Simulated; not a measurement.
Input file:

```
crystal:
  lattice:
    - [-0.049274, 2.664973, 2.679846]
    - [2.598391, -0.003679, 2.634251]
    - [2.659001, 2.679988, -0.064289]
  atoms:
    - { symbol: K, position: [0.0, 0.0, 0.0], spin: 0.5, spin_axis: [0.5, 0.0, 0.0] }
    - { symbol: F, position: [0.5, 0.5, 0.5] }
hamiltonian:
  xc: rpbe
  pseudopotentials: { kind: nc, accuracy: standard }
  dispersion: d4
magnetization:
  noncollinear: true
  spin_orbit: false
kpoints:
  mp_grid: { grid: [7, 7, 7] }
scf:
  occupations: { method: fixed }
output:
  forces: true
  stress: true
  eigenvalues: true
  write_density: true
  write_potential: true
  elf: true
  volumetric_format: npy
```

Command:

```sh
dft run input.yaml --threads 1 --pin off --max-ram 2560MiB --backend cpu --events-out ev --progress --plain --runs-dir out
```

Below, planes, directions and counts refer to the conventional cell (a = 3.70 Å, b = 3.76 Å, c = 3.78 Å, α = 90.44°, β = 118.80°, γ = 119.12°).

Space group P-1; changed on purpose from its base cell (cell strained at random at fixed volume); computed pressure about 3 GPa in this cell; the program warned that a starting moment wasn't kept.

The calculation used Kohn-Sham DFT of a periodic cell, RPBE with D4, PseudoDojo standard.

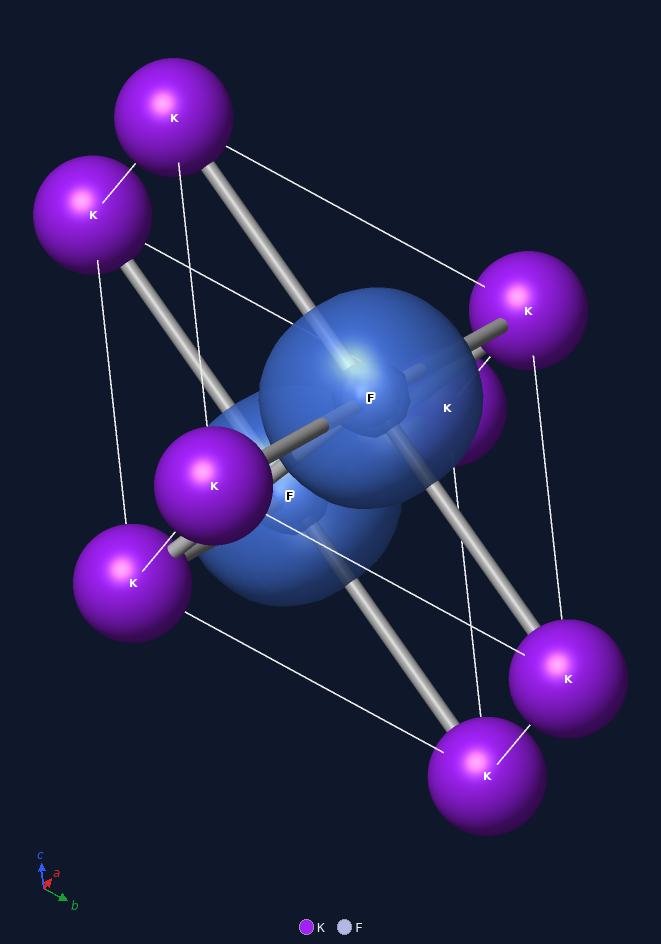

KF. Isosurface of the electron localisation function at 0.7 (blue), seen at an oblique angle. Core shells and regions of very low density are left out. Sticks mark near contacts.

Question: Identify the bonds, lone pairs and shells in this picture.

Answer: The surface consists of one region wrapped around F (its valence shell), counted in one cell of 2 atoms. Regions shared between cells count once.

Values along some short contacts:
K–F (2.65 Å): the ELF is about 0.05 at the midpoint (an ionic contact with no shared pair).

Question: Does the calculation give a band gap?

Answer: It is gapped, with a Kohn–Sham gap of 6.5 eV on the k-point mesh, an upper bound to the gap of this method.

Time and hardware: the run behind this (2 atoms in its input) took 3.8 min (wall time) on one thread of Arm Neoverse V1, with a peak memory of 1.1 GiB. The host was shared, and the program was a development build.
